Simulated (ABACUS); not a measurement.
# BP: geometry relaxation (part 3 of 3)

Continued. System: BP (F-43m, 2 atoms in the cell). Method: Kohn-Sham DFT of a periodic cell, PBE, PseudoDojo NC SR 0.5 PBE standard, no spin polarisation (ABACUS 3.10.1); cutoff 1360.57 eV, 9×9×9 k-mesh, fermi-dirac of 0.05 eV. The structure derives from an entry of the Crystallography Open Database.

Geometry of the input (Å; fractional positions):
```
0.0000  2.2690  2.2690
2.2690  0.0000  2.2690
2.2690  2.2690  0.0000
P  0.7500  0.7500  0.7500
B  0.0000  0.0000  0.0000
```

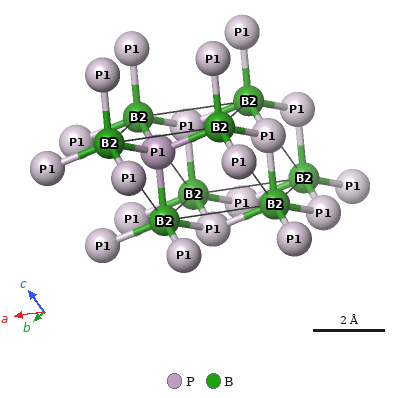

**Figure 1.** The geometry at step 1 of the log (ball-and-stick view of the cell of the calculation, seen at an oblique angle; neighbours outside the cell are drawn fainter; atoms are numbered from 1 in the order of the input).

The program's output, continued
```
[... 5 further cycles ...]
 LCAO ALGORITHM --------------- ION=   3  ELEC=   7--------------------------------

 Density error is 0.000000056189
----------------------------------------------------------
     Energy           Rydberg                 eV
----------------------------------------------------------
 E_KohnSham     -19.7781076910       -269.0949602554
 E_KS(sigma->0) -19.7781076902       -269.0949602447
 E_Harris       -19.7781077477       -269.0949610273
 E_band         1.4649334015         19.9314414505
 E_one_elec     6.3892408668         86.9300816830
 E_Hartree      1.2480948566         16.9812016937
 E_xc           -6.5998182266        -89.7951336460
 E_Ewald        -20.8156251862       -283.2111099646
 E_entropy(-TS) -0.0000000016        -0.0000000215
 E_descf        0.0000000000         0.0000000000
 E_exx          0.0000000000         0.0000000000
 E_Fermi        0.7010592436         9.5384003480
----------------------------------------------------------

 charge density convergence is achieved
 final etot is -269.09496025543 eV
 EFERMI = 9.53840034802 eV

 STATE ENERGY(eV) AND OCCUPATIONS    NSPIN == 1
 1/35 kpoint (Cartesian) = 0.00000 0.00000 0.00000 (673 pws)
       1      -6.272910       0.002743
       2       8.875207       0.002743
       3       8.875207       0.002743
       4       8.875207       0.002743
       5      12.279597       0.000000
       6      12.279597       0.000000
       7      12.279597       0.000000
       8      16.328571       0.000000

 2/35 kpoint (Cartesian) = 0.02429 0.02429 0.02429 (677 pws)
       1      -6.078458       0.021948
       2       7.366711       0.021948
       3       8.537653       0.021948
       4       8.537653       0.021948
       5      12.751846       0.000000
       6      12.758994       0.000000
       7      12.758994       0.000000
       8      16.984931       0.000000

 3/35 kpoint (Cartesian) = 0.04858 0.04858 0.04858 (671 pws)
       1      -5.480617       0.021948
       2       4.771667       0.021948
       3       7.936499       0.021948
       4       7.936499       0.021948
       5      12.866797       0.000000
       6      13.522186       0.000000
       7      13.522186       0.000000
       8      18.506880       0.000000

 4/35 kpoint (Cartesian) = 0.07287 0.07287 0.07287 (670 pws)
       1      -4.482339       0.021948
       2       2.270310       0.021948
       3       7.451192       0.021948
       4       7.451192       0.021948
       5      12.706132       0.000000
       6      13.752172       0.000000
       7      13.752172       0.000000
       8      19.718989       0.000000

 5/35 kpoint (Cartesian) = 0.09716 0.09716 0.09716 (666 pws)
       1      -3.369609       0.021948
       2       0.376315       0.021948
       3       7.194650       0.021948
       4       7.194650       0.021948
       5      12.580732       0.000000
       6      13.645054       0.000000
       7      13.645054       0.000000
       8      20.027261       0.000000

 6/35 kpoint (Cartesian) = 0.00000 0.00000 0.04858 (672 pws)
       1      -6.006166       0.016461
       2       7.917707       0.016461
       3       7.917707       0.016461
       4       7.932396       0.016461
       5      11.798050       0.000000
       6      13.564518       0.000000
       7      13.564518       0.000000
       8      16.743714       0.000000

[... levels at 29 further k points ...]

 correction force for each atom along direction 1 is 0.045373
 correction force for each atom along direction 2 is 0.006436
 correction force for each atom along direction 3 is 0.014104
------------------------------------------------------------------------------------------
 TOTAL-FORCE (eV/Angstrom)
------------------------------------------------------------------------------------------
                        P1         0.0000000000         0.0000000000         0.0000000000
                        B1         0.0000000000         0.0000000000         0.0000000000
------------------------------------------------------------------------------------------

----------------------------------------------------------------
 TOTAL-STRESS (KBAR)
----------------------------------------------------------------
        -0.0859285087        -0.0000000000        -0.0000000000
        -0.0000000000        -0.0859285087        -0.0000000000
        -0.0000000000         0.0000000000        -0.0859285087
----------------------------------------------------------------
 TOTAL-PRESSURE: -0.085929 KBAR

 Largest gradient in force is 0.000000 eV/A.
 Threshold is 0.010000 eV/A.

 Largest gradient in stress is 0.085929 kbar.
 Threshold is 0.500000 kbar.

 Relaxation is converged!

 --------------------------------------------
 !FINAL_ETOT_IS -269.0949602554333069 eV
 --------------------------------------------
```

Standard output
```
ABACUS v3.10.1

               Atomic-orbital Based Ab-initio Computation at UStc

 UNIFORM GRID DIM        : 40 * 40 * 40
 UNIFORM GRID DIM(BIG)   : 8 * 8 * 8
 ---------------------------------------------------------
 Cell relaxation calculations
 ---------------------------------------------------------
 SPIN    KPOINTS         PROCESSORS  THREADS     NBASE
 1       35              4           4           26
 ---------------------------------------------------------
 Use Systematically Improvable Atomic bases
 ---------------------------------------------------------
 ELEMENT ORBITALS        NBASE       NATOM       XC
 P       2s2p1d-7au      13          1
 B       2s2p1d-7au      13          1
 ---------------------------------------------------------
 Initial plane wave basis and FFT box
 ---------------------------------------------------------
 -------------------------------------------
 STEP OF RELAXATION : 1
 -------------------------------------------
 START CHARGE      : atomic
 ITER       ETOT/eV          EDIFF/eV         DRHO     TIME/s
 GV1     -2.68717870e+02   0.00000000e+00   1.8076e-01   0.32
 GV2     -2.69052427e+02  -3.34557547e-01   6.0273e-02   0.32
 GV3     -2.69087155e+02  -3.47279844e-02   1.6829e-02   0.30
 GV4     -2.69088041e+02  -8.85861242e-04   1.4315e-03   0.31
 GV5     -2.69088045e+02  -4.28613852e-06   1.9878e-04   0.31
 GV6     -2.69088045e+02  -1.64087753e-07   2.9090e-05   0.34
 GV7     -2.69088045e+02  -8.28334394e-09   7.7618e-07   0.32
 GV8     -2.69088045e+02   1.25676588e-12   8.1538e-08   0.32
----------------------------------------------------------------
 TOTAL-STRESS (KBAR)
----------------------------------------------------------------
        39.7687815946        -0.0000000000         0.0000000000
        -0.0000000000        39.7687815946         0.0000000000
         0.0000000000        -0.0000000000        39.7687815946
----------------------------------------------------------------
 TOTAL-PRESSURE: 39.768782 KBAR

 ETOT DIFF (eV)       : 0.000000
 LARGEST GRAD (eV/A)  : 0.000000
 -------------------------------------------
 STEP OF RELAXATION : 2
 -------------------------------------------
 ITER       ETOT/eV          EDIFF/eV         DRHO     TIME/s
 GV1     -2.69089300e+02   0.00000000e+00   8.7020e-03   0.31
 GV2     -2.69090538e+02  -1.23865826e-03   3.0646e-03   0.29
 GV3     -2.69090663e+02  -1.24514003e-04   6.5611e-04   0.30
 GV4     -2.69090664e+02  -1.52949240e-06   7.0949e-05   0.31
 GV5     -2.69090664e+02  -1.02220503e-08   3.7364e-06   0.30
 GV6     -2.69090664e+02  -2.92923125e-11   3.6662e-07   0.29
 GV7     -2.69090664e+02  -1.01508014e-12   3.8143e-08   0.29
----------------------------------------------------------------
 TOTAL-STRESS (KBAR)
----------------------------------------------------------------
       -29.2515072908         0.0000000000        -0.0000000000
        -0.0000000000       -29.2515072908        -0.0000000000
        -0.0000000000         0.0000000000       -29.2515072908
----------------------------------------------------------------
 TOTAL-PRESSURE: -29.251507 KBAR

 ETOT DIFF (eV)       : -0.002619
 LARGEST GRAD (eV/A)  : 0.000000
 -------------------------------------------
 STEP OF RELAXATION : 3
 -------------------------------------------
 ITER       ETOT/eV          EDIFF/eV         DRHO     TIME/s
 GV1     -2.69092153e+02   0.00000000e+00   1.2501e-02   0.32
 GV2     -2.69094714e+02  -2.56070047e-03   4.2954e-03   0.30
 GV3     -2.69094957e+02  -2.43505941e-04   9.1332e-04   0.31
 GV4     -2.69094960e+02  -2.90884893e-06   1.0017e-04   0.31
 GV5     -2.69094960e+02  -1.47285711e-08   5.3940e-06   0.31
 GV6     -2.69094960e+02  -6.39017115e-11   6.3535e-07   0.32
 GV7     -2.69094960e+02  -1.25676588e-12   5.6189e-08   0.31
----------------------------------------------------------------
 TOTAL-STRESS (KBAR)
----------------------------------------------------------------
        -0.0859285087        -0.0000000000        -0.0000000000
        -0.0000000000        -0.0859285087        -0.0000000000
        -0.0000000000         0.0000000000        -0.0859285087
----------------------------------------------------------------
 TOTAL-PRESSURE: -0.085929 KBAR

 ETOT DIFF (eV)       : -0.004296
 LARGEST GRAD (eV/A)  : 0.000000
```

File mulliken.txt
```
 2
CALCULATE THE MULLIkEN ANALYSIS FOR EACH ATOM
 Total charge:	8
Decomposed Mulliken populations
0                              Zeta of P              Spin 1
s                                      0              1.7299
s                                      1              0.0417
SUM OVER M+Zeta                                       1.7717

pz                                     0              0.8756
px                                     0              0.8537
py                                     0              0.9368
SUM OVER M                                            2.6661
pz                                     1             -0.0801
px                                     1             -0.0258
py                                     1             -0.0186
SUM OVER M                                           -0.1245
SUM OVER M+Zeta                                       2.5416

dz^2                                   0              0.0763
dxz                                    0              0.1000
dyz                                    0              0.1028
dx^2-y^2                               0              0.0418
dxy                                    0              0.1268
SUM OVER M                                            0.4477
SUM OVER M+Zeta                                       0.4477

SUM OVER M+Zeta+L                                     4.7610

Total Charge on atom:                  P              4.7610


1                              Zeta of B              Spin 1
s                                      0              1.3739
s                                      1              0.0125
SUM OVER M+Zeta                                       1.3864

pz                                     0              0.5324
px                                     0              0.5279
py                                     0              0.5744
SUM OVER M                                            1.6347
pz                                     1             -0.0470
px                                     1             -0.0027
py                                     1              0.0196
SUM OVER M                                           -0.0301
SUM OVER M+Zeta                                       1.6046

dz^2                                   0              0.0502
dxz                                    0              0.0492
dyz                                    0              0.0535
dx^2-y^2                               0              0.0303
dxy                                    0              0.0648
SUM OVER M                                            0.2481
SUM OVER M+Zeta                                       0.2481

SUM OVER M+Zeta+L                                     3.2390

Total Charge on atom:                  B              3.2390
```

Trajectory as extended XYZ (Å, eV, eV/Å), 3 frames, from step=0 to step=2
```
2
Lattice="0.0000 2.2690 2.2690 2.2690 0.0000 2.2690 2.2690 2.2690 0.0000" Properties=species:S:1:pos:R:3:forces:R:3 step=0 energy=-269.08805 pressure_GPa=3.98
P     3.4035    3.4035    3.4035    0.0000   0.0000   0.0000
B     0.0000    0.0000    0.0000    0.0000   0.0000   0.0000
2
Lattice="-0.0000 2.3019 2.3019 2.3019 0.0000 2.3019 2.3019 2.3019 -0.0000" Properties=species:S:1:pos:R:3:forces:R:3 step=1 energy=-269.09066 pressure_GPa=-2.93
P     3.4528    3.4528    3.4528    0.0000   0.0000   0.0000
B     0.0000    0.0000    0.0000    0.0000   0.0000   0.0000
2
Lattice="-0.0000 2.2873 2.2873 2.2873 0.0000 2.2873 2.2873 2.2873 -0.0000" Properties=species:S:1:pos:R:3:forces:R:3 step=2 energy=-269.09496 pressure_GPa=-0.01
P     3.4309    3.4309    3.4309    0.0000   0.0000   0.0000
B     0.0000    0.0000    0.0000    0.0000   0.0000   0.0000
```

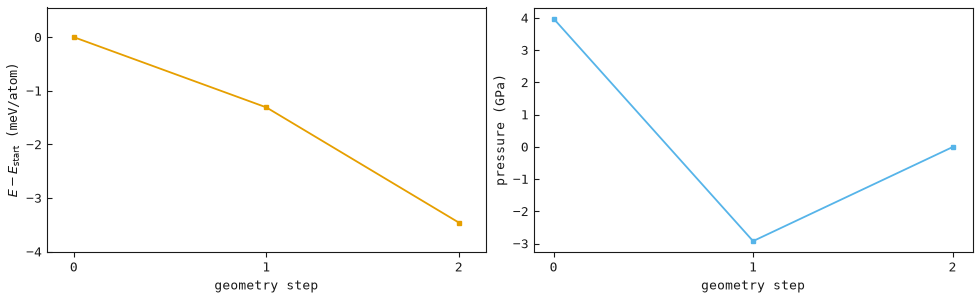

**Figure 2.** Progress of the relaxation, step by step (steps are counted from 0).

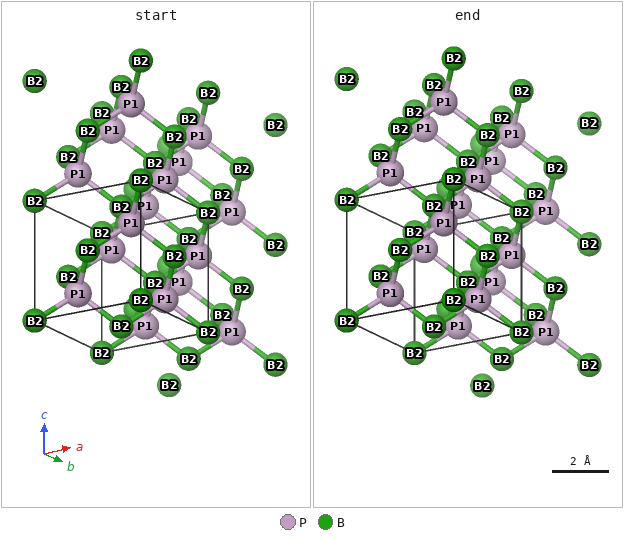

**Figure 3.** Before (left) and after (right) the relaxation, at one scale (ball-and-stick view of the cell 4 times as large as that of the calculation, set on its symmetry axes, repeated 1 × 2 × 2, seen at an oblique angle). The energy falls by 3.5 meV per atom in 2 geometry steps. All forces vanish by symmetry, so only the cell relaxes. The pressure goes from 3.98 to −0.01 GPa. No atom moves by more than 0.005 Å relative to the cell. Cell: a = b = c 4.538 → 4.575 Å (+0.8 %). Volume +2.4 %. Distances before and after: P1–B2 1.965 → 1.981 Å. The space group stays F-43m (No. 216). (Atoms are counted from 1 in the order of the input.)

Results in brief

| quantity | value |
| --- | --- |
| outcome | converged |
| space group (tolerance 0.01 Å) | F-43m (216) |
| electrons treated | 8 |
| free energy | −269.0950 eV |
| Fermi energy | 9.538 eV |
| pressure | −0.01 GPa |
| final volume | 23.93 Å³ |
| largest force (length of the vector) at the end | under 0.001 eV/Å |
| final cell | a = 3.235 Å, b = 3.235 Å, c = 3.235 Å, α = 60.00°, β = 60.00°, γ = 60.00° |
| hardware | 4 threads of AMD EPYC (Zen 4), 16 GiB of memory available, shared host |
| wall time | 8.5 s (CPU time 33 s) |
| peak memory | 0.36 GiB |

Remarks

Points of doubt noted for this run: home made orbitals.
